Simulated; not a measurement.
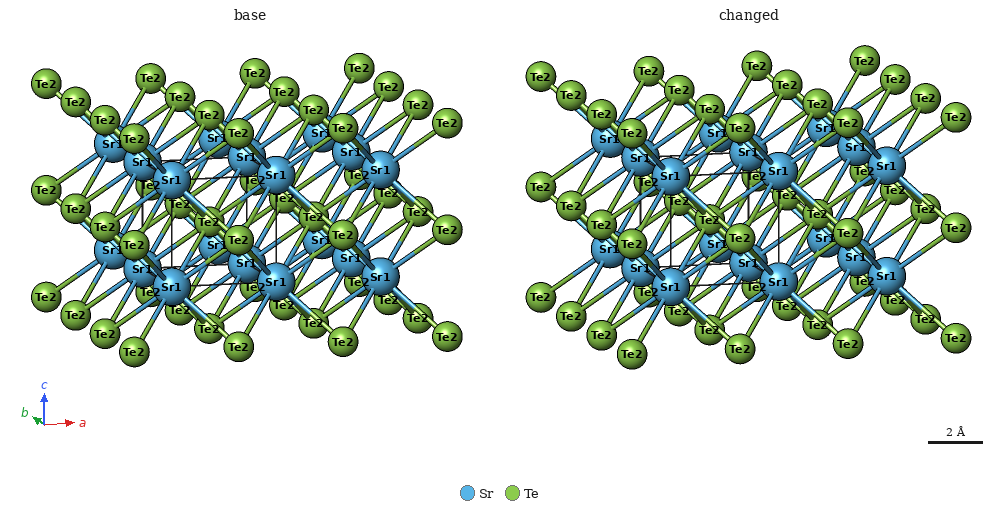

Left: a symmetric starting cell of SrTe. Right: the same structure after one change, at the same scale. A ball-and-stick model of the cell of the calculation, repeated 2 × 2 × 1 with one cell outlined, seen slightly off an axis.

Computed with DFT PBEsol, scalar-relativistic, plane waves, PAW. (plane-wave cutoff 420 eV; k-point mesh 10 × 10 × 10; occupations gaussian; smearing width 0.05 eV; no spin polarisation)

Q: What distinguishes the right structure from the left one?

A: All lengths are scaled by +3.5 % (volume +10.9 %), the atoms keeping their fractional coordinates. No relaxation follows. The starting cell wasn't computed here and needn't be at equilibrium, so the pressure needn't be due to the change alone.

Q: And its effect?

A: The pressure is −4.4 GPa (not all of it need come from the change, since the unchanged cell can be under pressure at this level too). All forces vanish by symmetry. Among the bonded contacts that change: Sr–Te 3.540 → 3.664 Å. The space group stays Pm-3m (No. 221).

The PBEsol single point behind this (2 atoms in its input) took 4.3 s of wall time on one thread (processor not recorded). The program was a development build.
